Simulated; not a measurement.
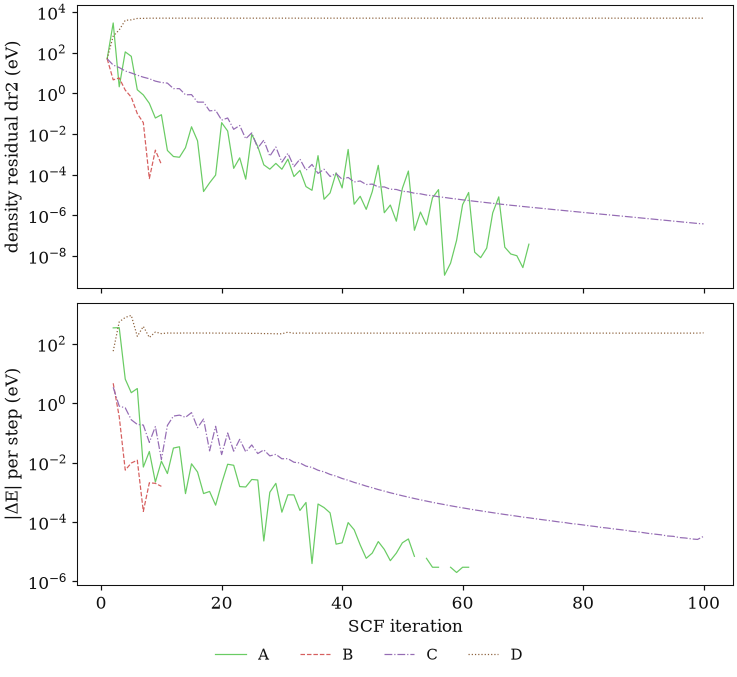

The same cell was run with different SCF settings; each curve is one run.
The run: NiS2 (Pa-3, 12 atoms in the cell), by the program, DFT, PBE, PAW, plane waves, scalar-relativistic; cutoff 420 eV, 4×4×4 k-mesh, Gaussian smearing of 0.1 eV, collinear spins.

A: Broyden, beta 1.0, history 3, no preconditioner
B: iteration limit 10
C: linear mixing, beta 0.2, no preconditioner
D: linear mixing, beta 1.0, Kerker

**Which runs converged, and in how many iterations?**

Run A converged in 71 iterations. Run B stopped unconverged after 10 (an uneven descent, unfinished). Run C stopped unconverged after 100 (slow but unfinished convergence, held open by the on-site residual, which isn't drawn). Run D stopped unconverged after 100 (the residual grew by about 2 orders of magnitude and ended in a two-step oscillation).

Cost: 4 timed runs behind this (inputs of 12 atoms; 3 unconverged or failed) lasted 12 s to 8.5 min of wall time each, on 2 threads of Arm Neoverse V1. The hosts were shared with other jobs. The program was a development build.
